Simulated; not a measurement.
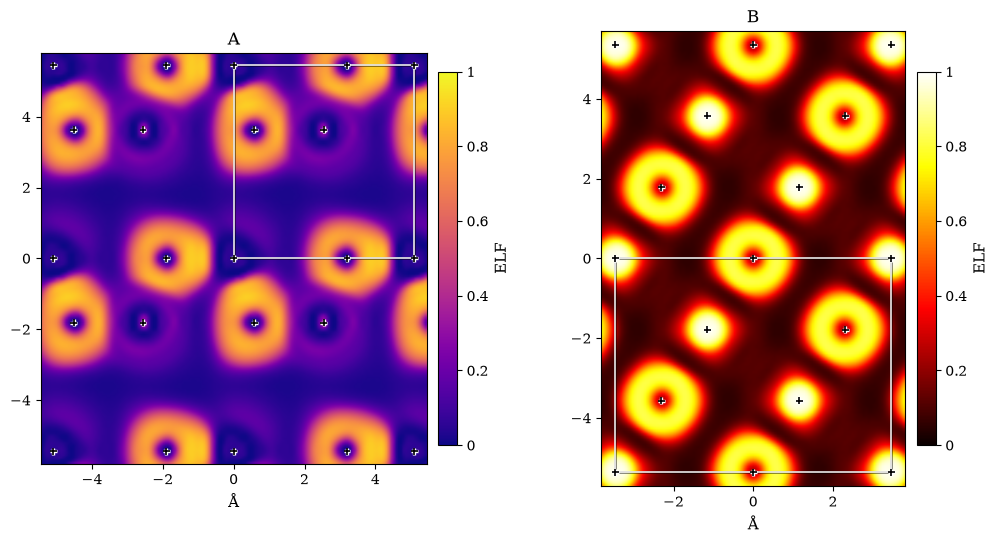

The ELF of 2 systems, each on a plane through atoms (crosses mark nuclei in the plane).

Level of theory: DFT PBEsol, scalar-relativistic, plane waves, PAW.

System 1: AlGaN2, the (110) plane of the conventional cell. Space group P3m1; a cell that goes back to a database of computed crystals (as listed there, or changed since), not necessarily the ambient phase.

```cif
data_structure
_symmetry_space_group_name_H-M 'P 1'
_symmetry_Int_Tables_number 1
_cell_length_a 3.1467
_cell_length_b 3.1467
_cell_length_c 5.0964
_cell_angle_alpha 90.000
_cell_angle_beta 90.000
_cell_angle_gamma 120.000
_cell_volume 43.70
loop_
_atom_site_label
_atom_site_type_symbol
_atom_site_fract_x
_atom_site_fract_y
_atom_site_fract_z
_atom_site_occupancy
Al1 Al 0.00000 0.00000 0.99953 1
Ga1 Ga 0.66667 0.33333 0.49720 1
N1 N 0.66667 0.33333 0.11256 1
N2 N 0.00000 0.00000 0.62711 1
```

System 2: CoO, the (110) plane of the conventional cell. Space group R-3m; a cell that goes back to a database of computed crystals (as listed there, or changed since), not necessarily the ambient phase; computed pressure about −10 GPa in this cell; spin-polarised.

```
Co O
1.0
     3.09580    0.00000    0.00000
    -1.54790    2.68104    0.00000
     0.00000    0.00000    6.92399
Co O
3 3
Direct
  0.00000 0.00000 0.00000
  0.66667 0.33333 0.33333
  0.33333 0.66667 0.66667
  0.33333 0.66667 0.16667
  0.00000 0.00000 0.50000
  0.66667 0.33333 0.83333
```

Which map belongs to which system?

Answer. Panel A is system 1, AlGaN2: the plane holds Al, Ga and N. Al–N (1.90 Å): the ELF peaks at about 0.90 in the valence shell of N, 0.7 Å from its nucleus, and is about 0.90 at the midpoint. Panel B is system 2, CoO: the plane holds Co and O. Co–O (2.13 Å): the ELF peaks at about 0.80 in the valence shell of O, 0.6 Å from its nucleus, and is about 0.15 at the midpoint; no localised pair shows between them.

Time and hardware: of two timed runs behind this (PBEsol single point; inputs of 2 to 4 atoms), the shorter needed 11 s of wall time and the longer 72 s, on one thread of AMD EPYC 7R43 (Zen 3) or Intel Xeon Platinum 8259CL (Skylake/Cascade Lake). Launch command: `dft run input.yaml --threads 1 --pin off --max-ram 2560MiB --backend cpu --events-out ev --progress --plain --runs-dir out`. The hosts were shared with other jobs. The program was a development build.
